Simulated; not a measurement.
Take the following structure.

```
W Se
1.0
     3.45243    0.12978   -0.15613
    -1.61383    2.98648    0.19248
     0.81840   -2.31338   16.78298
W Se
1 2
Cartesian
  3.0249 0.4702 8.3568
  1.2098 -0.5659 10.0492
  1.4011 -0.6684 6.6924
```

Q: Say what kind of structure these coordinates give.

A: The structure is one of WSe2. Counting shared atoms by their share gives 1 W, 2 Se, or 3 atoms. The polyhedra are WSe6 trigonal prisms; they share edges. W is coordinated by six Se in a distorted trigonal prismatic arrangement at 2.42 to 2.77 Å. The Se atoms are each bonded to three W in a trigonal pyramidal arrangement at 2.42 to 2.77 Å. Some metal-metal contacts may not be counted. The contacts within bonding distance build WSe2 layers parallel to (001).

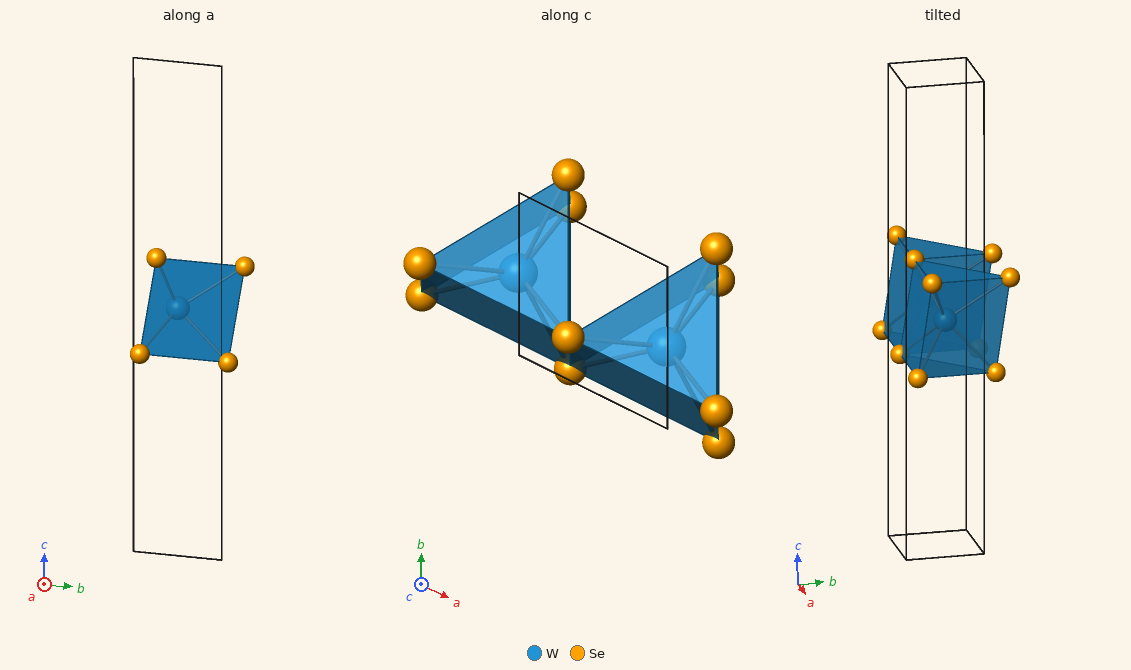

Crystal structure, polyhedral style, seen along the a axis, along the c axis and slightly off an axis. Thin lines show the cell (the run's own, in a reduced setting), with boundary atoms drawn in all their periodic places. Some atoms of the next cells are drawn as well. Colours: tungsten blue, selenium orange.

The initial geometry was a structure listed in the Materials Project. The cell was then strained or its atoms displaced on purpose. It was run through an electronic-structure code as a DFT input.

At this level of theory the run's own cell isn't at rest (stretched, at -4 GPa and forces up to 1.8 eV/Å), so its distances can differ from those at equilibrium, the more so the softer the solid.

Time and hardware: the PBEsol single point behind this (3 atoms in its input) took 29 s (wall time) on 2 threads of Arm Neoverse V2, with a peak memory of 0.78 GiB. The command was `dft run input.yaml --threads 2 --pin off --max-ram 5120MiB --backend cpu --events-out ev --progress --plain --runs-dir out`. The host was shared with other jobs. The program was a development build.
